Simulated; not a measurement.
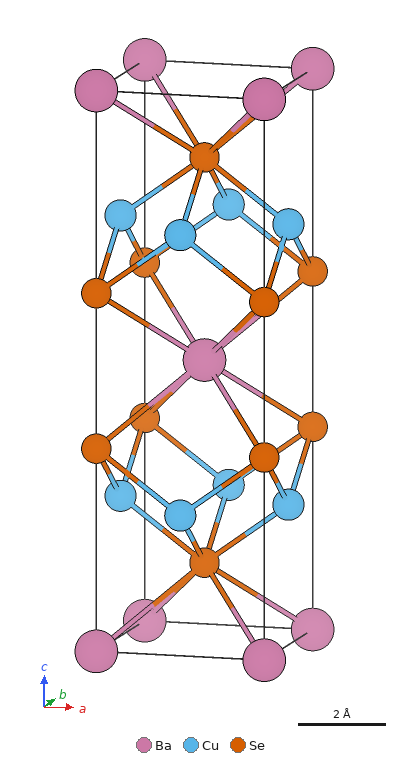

The image is a ball-and-stick drawing of a crystal, viewed slightly off an axis. The parallelepiped is the conventional unit cell.

Q: What is the chemical formula?

A: BaCu2Se2. The cell holds 2 Ba, 4 Cu, 4 Se, counting shared atoms by their share.

Q: Give the crystal system and centring.

A: Body-centred tetragonal.

Q: What space-group symmetry does the structure have?

A: I4/mmm (No. 139), with Ba on 2a, Cu on 4d and Se on 4e.

Q: Which atoms are bonded to Ba?

A: Eight Se in a cubic arrangement at about 3.4 Å. Some metal-metal contacts may not be counted.

Provenance: a structure as deposited in the Crystallography Open Database. Earlier steps of the study may have refined or changed the cell and positions. The program was used for an electronic-structure calculation on it.

Timing: the run behind this (5 atoms in its input) took 3.1 min on 2 threads (processor not recorded). The program was a development build.
